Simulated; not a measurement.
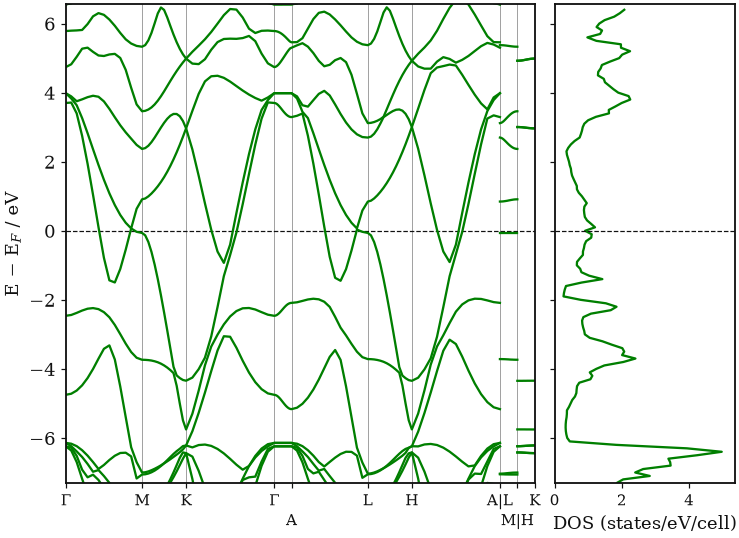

Band structure and density of states. Energies are counted from the Fermi level.

Which of these calculations gave it?
A. Si, space group Fd-3m, 2 atoms in the cell; r2SCAN
B. AlN, space group F-43m (No. 216), 2 atoms in the cell; PBEsol
C. SrZn₂, space group Imma, 6 atoms in the cell; LDA
D. B₂O, space group P-3m1 (No. 164), 6 atoms in the cell; r2SCAN

Answer. D. A metal: 2 bands cross the Fermi level along this path. At H the nearest levels lie 4.34 eV below and 3.00 eV above the Fermi level. A hexagonal (primitive) lattice: the path Γ–M–K–Γ–A–L–H–A|L–M|H–K runs through the special points of its Brillouin zone.

DFT r2SCAN, scalar-relativistic, plane waves, PAW, no spin polarisation, 18×18×4 k mesh, 500 eV cutoff, Gaussian smearing of 0.1 eV.

Cost: 4 timed runs behind this (inputs of 2 to 6 atoms) needed 16 s to 5.5 min of wall time each, on one thread of Arm Neoverse V1 or Arm Neoverse V2. The hosts were shared, so the times are rough. The program was a development build.
